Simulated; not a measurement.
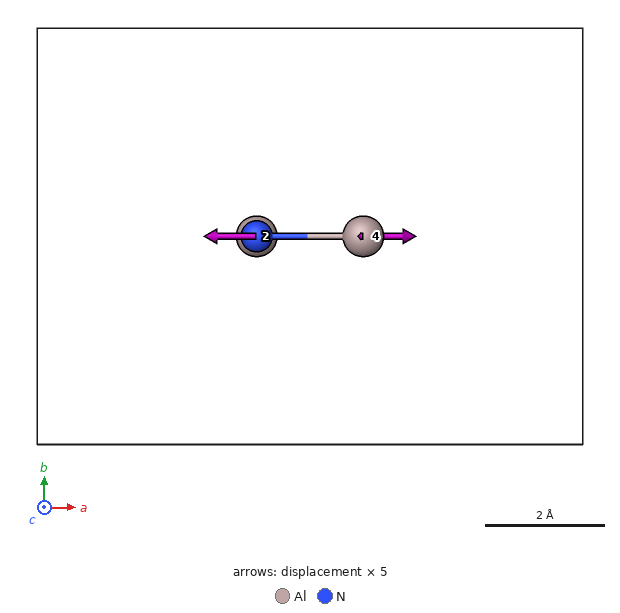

A relaxation of a wire of composition AlN. The starting structure is drawn; purple arrows show the displacements (the part carried along by the change of the cell is left out), 5 times their true length.

Style: ball-and-stick. Shown: the cell of the calculation, with the vacuum cut short, along the c axis.

Case: ladder chain of atoms.

All numbers below come from DFT PBEsol, scalar-relativistic, plane waves, PAW.

Input file:
```yaml
crystal:
  lattice:
    - [10.8, 0.0, 0.0]
    - [0.0, 9.3, 0.0]
    - [0.0, 0.0, 3.4118161573]
  atoms:
    - { symbol: Al, position: [0.4170739128, 0.5, 0.0], spin: 0.5 }
    - { symbol: "N", position: [0.4170739128, 0.5, 0.5], spin: 0.5 }
    - { symbol: "N", position: [0.5829260872, 0.5, 0.0], spin: 0.5 }
    - { symbol: Al, position: [0.5829260872, 0.5, 0.5], spin: 0.5 }
basis:
  ecutwfc: 420
kpoints:
  mp_grid: { grid: [1, 1, 19] }
hamiltonian:
  xc: pbesol
scf:
  occupations: { method: gaussian, width: 0.05 }
output:
  forces: true
  stress: true
  eigenvalues: true
  populations: true
  write_density: true
  write_potential: true
  elf: true
  volumetric_format: npy
magnetization:
  spin_polarized: true
relax:
  adjacent_minimum: "off"
  f_tol: 0.01
  max_steps: 45
  cell: { fix: [a, b, alpha, beta, gamma], stress_tol: 0.03 }
```

Run as
```bash
dft run input.yaml --threads 2 --pin off --max-ram 5120MiB --backend cpu --events-out ev --progress --plain --runs-dir out
```

### What did the optimiser do to the structure, and how much energy did it gain?

The largest moves relative to the structure's centre, 0.18 Å, are those of N2 and N3. By element the largest moves are N 0.18 Å, Al 0.02 Å. Along the periodic axis the drawn cell goes c 3.412 → 3.505 Å (+2.7 %). Among the contacts that change: Al1–N3 1.791 → 1.951 Å, Al1–N2 1.706 → 1.764 Å. Bond angles that change, for instance: N2–Al1–N2 180.0° → 166.9°, Al4–N3–Al4 180.0° → 166.9°, N2–Al1–Al4 133.6° → 141.6°. After 5 accepted moves (7 points after the start) the energy has fallen by 0.840 eV per cell of the calculation. The largest force component goes from 4.1 to 0.00072 eV/Å. The SCF was repeated twice at an unchanged geometry on a basis and grid sized afresh for the cell, which shifted the energy by 3.8 meV per cell of the calculation at most. The program noted that the starting moments weren't kept.

Time and hardware: the PBEsol cell relaxation behind this (4 atoms in its input) took 3.2 min of wall time on 2 threads of Intel Xeon at 2.5 GHz (Skylake/Cascade Lake), with a peak memory of 0.6 GiB. The host was shared with other jobs. The program was a development build.
